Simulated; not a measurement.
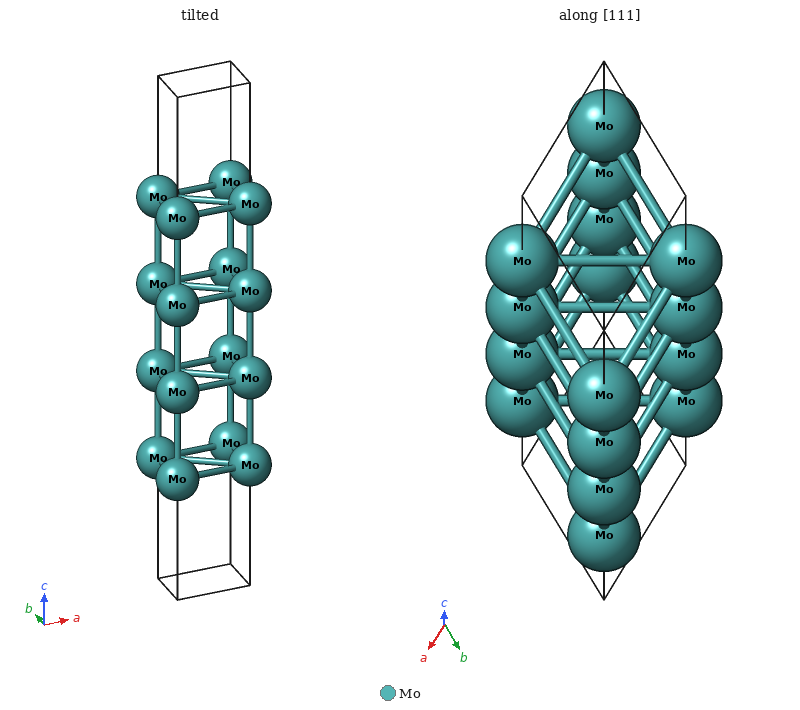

Ball-and-stick representation of a periodic structure, projected slightly off an axis and along [111]. The outline marks the simulation cell. Cell: a = 2.749 Å, b = 2.749 Å, c = 14.636 Å, α = 90.00°, β = 90.00°, γ = 60.00°.

The element is molybdenum. The cell holds four atoms. Mo takes two kinds of site: two a cell with seven Mo at about 2.5 to 2.7 Å; two a cell with eight Mo at about 2.5 to 2.7 Å. The contacts within bonding distance build Mo layers parallel to (001).

It derives from a structure listed in the Materials Project. The crystal was then opened or pressed together across a cut. It was run through an electronic-structure code as a DFT input.

At this level of theory the run's own cell isn't at rest (forces up to 0.7 eV/Å), so its distances can differ from those at equilibrium, the more so the softer the solid.

Run time: the r2SCAN single point behind this (4 atoms in its input) took 59 s of wall time on 2 threads of Arm Neoverse V1, with a peak memory of 1 GiB. The host was shared, and the program was a development build.
